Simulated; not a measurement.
## Energy of InGa₃N₄ along a shift of atoms along one path

System: InGa₃N₄ (Cm, 8 atoms in the cell).
Method: DFT PBE, scalar-relativistic, plane waves, PAW, no spin polarisation.

The 5 runs differ only in the geometry, by a shift of atoms along one path in a fixed cell. The shift s is measured from run 3: Ga4 moves along the Cartesian direction (0.00, 0.00, 1.00), and In1, Ga2, Ga3, N5, N6, N7 and N8 with it in fixed proportion. The structure derives from a Materials Project entry.

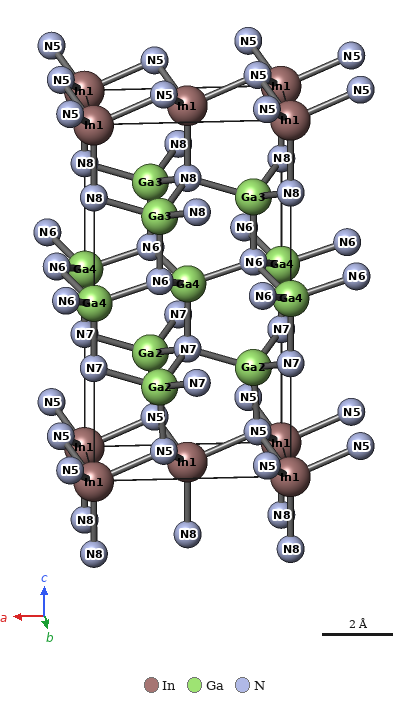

Figure 1. The structure of run 3 (ball-and-stick view of the cell 2 times as large as that of the calculation, set on its symmetry axes, seen at an oblique angle; bonded neighbours outside the cell are drawn too; atoms are numbered from 1 in the order of the input).

## Input of run 3
```yaml
crystal:
  lattice:
    - [3.3033186128, 0.0, 0.0]
    - [-1.6516593064, 2.8607578355, 0.0]
    - [0.0, 0.0, 10.8305851611]
  atoms:
    - { symbol: In, position: [0.0023503814, 0.0047007627, 0.9982996134] }
    - { symbol: Ga, position: [0.6667135838, 0.3334271676, 0.2591889411] }
    - { symbol: Ga, position: [0.6665205654, 0.3330411307, 0.738039992] }
    - { symbol: Ga, position: [3.41071e-05, 6.82143e-05, 0.4984920327] }
    - { symbol: "N", position: [0.6453436455, 0.2906872909, 0.0795843861] }
    - { symbol: "N", position: [0.6664273245, 0.332854649, 0.5560891286] }
    - { symbol: "N", position: [0.0015716338, 0.0031432675, 0.3166205862] }
    - { symbol: "N", position: [0.0010481494, 0.0020962988, 0.7954863199] }
basis:
  ecutwfc: 520.0
kpoints:
  mp_grid: { grid: [12, 12, 4] }
hamiltonian:
  xc: pbe
scf:
  occupations: { method: gaussian, width: 0.05 }
output:
  forces: true
  stress: true
  eigenvalues: true
```

Command:
```bash
dft run input.yaml --threads 2 --pin off --max-ram 4096MiB --backend cpu --events-out ev --progress --plain --runs-dir out
```

Run 2 differs from it as follows:
```diff
-    - { symbol: In, position: [0.0023503814, 0.0047007627, 0.9982996134] }
-    - { symbol: Ga, position: [0.6667135838, 0.3334271676, 0.2591889411] }
-    - { symbol: Ga, position: [0.6665205654, 0.3330411307, 0.738039992] }
-    - { symbol: Ga, position: [3.41071e-05, 6.82143e-05, 0.4984920327] }
-    - { symbol: "N", position: [0.6453436455, 0.2906872909, 0.0795843861] }
-    - { symbol: "N", position: [0.6664273245, 0.332854649, 0.5560891286] }
-    - { symbol: "N", position: [0.0015716338, 0.0031432675, 0.3166205862] }
-    - { symbol: "N", position: [0.0010481494, 0.0020962988, 0.7954863199] }
+    - { symbol: In, position: [0.0023503814, 0.0047007627, 1.0024962834] }
+    - { symbol: Ga, position: [0.6667135838, 0.3334271676, 0.2587460875] }
+    - { symbol: Ga, position: [0.6665205654, 0.3330411307, 0.7365223274] }
+    - { symbol: Ga, position: [3.41071e-05, 6.82143e-05, 0.4941524703] }
+    - { symbol: "N", position: [0.6453436455, 0.2906872909, 0.081126326] }
+    - { symbol: "N", position: [0.6664273245, 0.332854649, 0.5530248976] }
+    - { symbol: "N", position: [0.0015716338, 0.0031432675, 0.3138633672] }
+    - { symbol: "N", position: [0.0010481494, 0.0020962988, 0.7967250114] }
```

## Results, with one run withheld

```tsv
run	shift s of Ga4 (Å)	free energy per atom, from the lowest run given (meV)	pressure (GPa)	gap on the mesh (eV)	force along the path (eV/Å)
1	−0.0940	16.51	1.28	0.76	2.674
2	−0.0470	?	?	?	?
3	0.0000	0.00	0.37	0.53	0.126
4	0.0470	3.08	0.17	0.39	−1.176
5	0.0940	13.87	0.15	0.24	−2.504
```

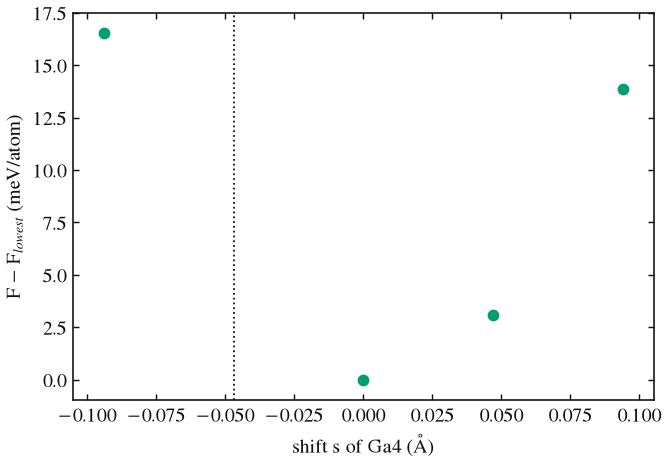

Figure 2. Free energy per atom of the runs given; the dotted line marks run 2.

Fit the runs given and predict run 2.

A quadratic polynomial in the coordinate, fitted to the 4 runs given, misses them by at most 0.03 meV per atom. With x = s − 0.0118, it reads F = 0.047855 + 26.495 x + 1721.5 x² (meV per atom). At run 2 it gives 4.44 meV per atom, and the run itself gives 4.51. The slope of the fit gives a force −dF/ds of 1.408 eV/Å along the path (summed over the atoms that move), and the printed forces give 1.408 eV/Å. The fit has its minimum at s = 0.0041 Å. The gap on the mesh goes, without turning, from 0.76 eV in run 1 to 0.24 eV in run 5; run 2 has 0.65 eV. These are gaps of this functional on this mesh, which can miss the band edges; they aren't the measured gap.

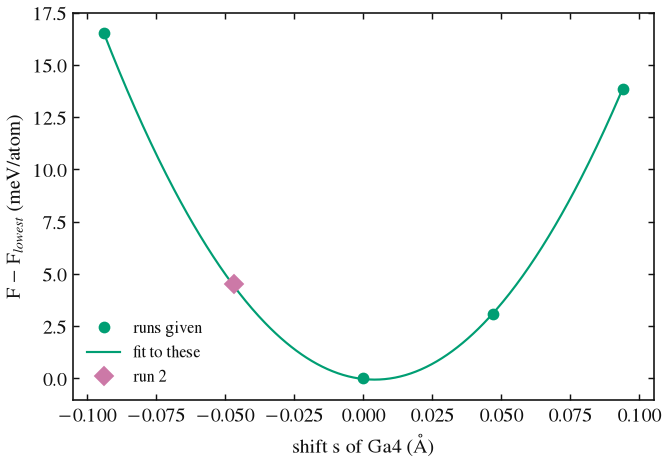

Figure 3. The fit and the withheld run.

## Output, shortened to warnings, some set-up lines, iterations and results (run 2)
```
Basis set: ecut = 520 eV, 2765 PW (Γ), exchange–correlation on 50×50×162 points (8 copies of the dense FFT grid, shifted against one another)
Symmetry: 2 space group operations
k-points: 164 of 576 (time reversal used)
Initial density: superposition of atomic densities (neutral atoms: chi_scale 0, normalization atom), corrected by the library's trained network
[...]
SCF iter   1: F=—  HF=-18484.807009 eV  |F-HF|=—  |Δ(HF+E_count)|=         —  Δρ=2.38e-3  dr2=1.04e-2  ethr=1.77e-3  ⟨swp⟩=6.6  Hψ=27785  notcnv=0  defer=7
SCF iter   2: F=—  HF=-18484.806007 eV  |F-HF|=—  |Δ(HF+E_count)|=   1.00e-3  Δρ=9.96e-4  dr2=1.14e-3  ethr=1.44e-5  ⟨swp⟩=2.1  Hψ=11115  notcnv=0  defer=105
SCF iter   3: F=—  HF=-18484.806015 eV  |F-HF|=—  |Δ(HF+E_count)|=   7.98e-6  Δρ=4.68e-4  dr2=3.60e-4  ethr=1.58e-6  ⟨swp⟩=2.0  Hψ=8275  notcnv=0  defer=23
SCF iter   4: F=—  HF=-18484.806037 eV  |F-HF|=—  |Δ(HF+E_count)|=   2.15e-5  Δρ=1.42e-4  dr2=2.47e-5  ethr=5.00e-7  ⟨swp⟩=2.1  Hψ=8810  notcnv=0  defer=23
SCF iter   5: F=—  HF=-18484.805948 eV  |F-HF|=—  |Δ(HF+E_count)|=   8.87e-5  Δρ=6.92e-5  dr2=4.94e-6  ethr=3.42e-8  ⟨swp⟩=2.0  Hψ=12133  notcnv=0  defer=23
SCF iter   6: F=—  HF=-18484.805949 eV  |F-HF|=—  |Δ(HF+E_count)|=   6.70e-7  Δρ=2.22e-5  dr2=5.39e-7  ethr=6.86e-9  ⟨swp⟩=2.0  Hψ=12246  notcnv=0  defer=23
SCF iter   7: F=—  HF=-18484.805949 eV  |F-HF|=—  |Δ(HF+E_count)|=   2.19e-7  Δρ=1.05e-5  dr2=1.04e-7  ethr=1.39e-10  ⟨swp⟩=10.0  Hψ=31903  notcnv=0
SCF iter   8: F=-18484.805949 eV  HF=-18484.805949 eV  |F-HF|=5.85e-9  |Δ(HF+E_count)|=   4.88e-8  Δρ=3.38e-6  dr2=1.09e-8  ethr=1.39e-10  ⟨swp⟩=4.5  Hψ=26345  notcnv=0
SCF 1 converged in 8 iterations: F = -18484.805949 eV  dr2 = 1.09e-8
SCF converged after 8 iterations
Free energy (F): -18484.805949 eV
Harris-Foulkes:  -18484.805949 eV  (|F-HF|=5.85e-9)
Internal energy: -18484.805949 eV  (E = F + TS)
E sigma→0 (E₀):  -18484.805949 eV
Fermi energy:    9.795308 eV
--- Per-component energies (eV) ---
  E_band       = -46.108417
  E_kinetic    = 1110.094702
  E_local      = -7349.189144  (includes V_loc(G=0)·N_el)
  E_nonlocal   = 1839.760767
  E_hartree    = 3285.297037
  E_xc         = -658.792249
  E_vxc        = -574.366736  (∫ρ·V_xc dr)
  E_paw        = -10648.059314  (= ΣΔE_a)
  E_vpaw       = -1643.003571  (= ΣTr[D̂ρ^β])
  E_aug_tail   = 0.000008  (compensation charges beyond the density's cutoff)
  E_ewald      = -6063.917756
  E_smearing   = -0.000000  (= −TS)
  E_closure    = 0.000000  (closes the sum)
  Σ components = -18484.805949   (vs F -18484.805949, Δ=0.00e0)
--- Forces (eV/Å), atoms counted from 1 ---
  atom   1  In     0.00000000    -1.33330477    -0.91977397
  atom   2  Ga     0.00000000    -0.00644512     0.02123248
  atom   3  Ga     0.00000000     0.05478682     0.16698841
  atom   4  Ga     0.00000000    -0.01374431     0.46138245
  atom   5  N      0.00000000     1.48800871     0.23006552
  atom   6  N      0.00000000     0.01955986     0.04687060
  atom   7  N      0.00000000    -0.12904384     0.04671268
  atom   8  N      0.00000000    -0.07982280    -0.05344670
  max |Σ_I F_I| component: 3.15e-5 eV/Å
--- Stress (GPa, compression-positive) ---
        3.872666       0.000000       0.000000
        0.000000      -2.072030       1.343381
        0.000000       1.343381       0.407492
  P = ⅓ Tr σ = 0.7360 GPa (7.360 kbar)
```

Time and hardware: 5 timed runs behind this (PBE single point; inputs of 8 atoms) took 45 to 58 s of wall time each (median 50 s), on 2 threads of Arm Neoverse V1. The hosts were shared with other jobs. The program was a development build.
